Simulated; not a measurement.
```cif
data_structure
_symmetry_space_group_name_H-M 'P 1'
_symmetry_Int_Tables_number 1
_cell_length_a 3.4904
_cell_length_b 3.4904
_cell_length_c 29.7570
_cell_angle_alpha 90.000
_cell_angle_beta 90.000
_cell_angle_gamma 120.000
_cell_volume 313.95
loop_
_atom_site_label
_atom_site_type_symbol
_atom_site_fract_x
_atom_site_fract_y
_atom_site_fract_z
_atom_site_occupancy
Br1 Br 0.00000 0.00000 0.15123 1
Zr1 Zr 0.33333 0.66667 0.21495 1
Zr2 Zr 0.66667 0.33333 0.29345 1
Br2 Br 0.00000 0.00000 0.35718 1
```

Computed with DFT PBE+D3(BJ), scalar-relativistic, plane waves, PAW.

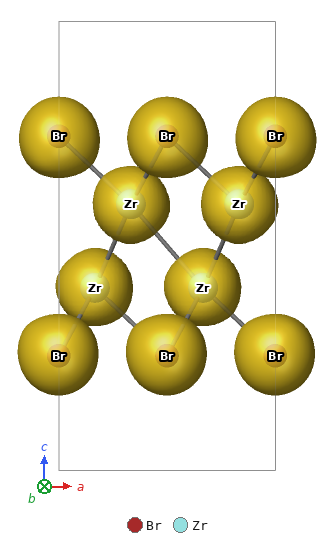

ZrBr (slab). Isosurface of the valence electron density at 0.4 e/Å³ (yellow), seen along the b axis. Sticks mark near contacts.

In a PAW calculation such maps are meaningful between the atoms, not at the nuclei.

### Which contacts does the surface bridge?

At this value the density breaks into separate islands; it holds about 70 % of the electrons treated as valence (semicore included). It bridges none of the near contacts. It is pinched off along the shortest Zr–Br (2.77 Å) and Zr–Zr (3.09 Å) contacts. On the grid the lowest density along these lines, outside the cores, is 0.29 e/Å³ (Zr–Br, 2.77 Å) and 0.19 e/Å³ (Zr–Zr, 3.09 Å).

Time and hardware: the PBE+D3(BJ) single point behind this (4 atoms in its input) took 7.8 s of wall time on one thread of Intel Xeon 6975P-C (Granite Rapids), with a peak memory of 0.52 GiB. Command: `dft run input.yaml --threads 1 --pin off --max-ram 3072MiB --backend cpu --events-out ev --progress --plain --runs-dir out`. The host was shared, and the program was a development build.
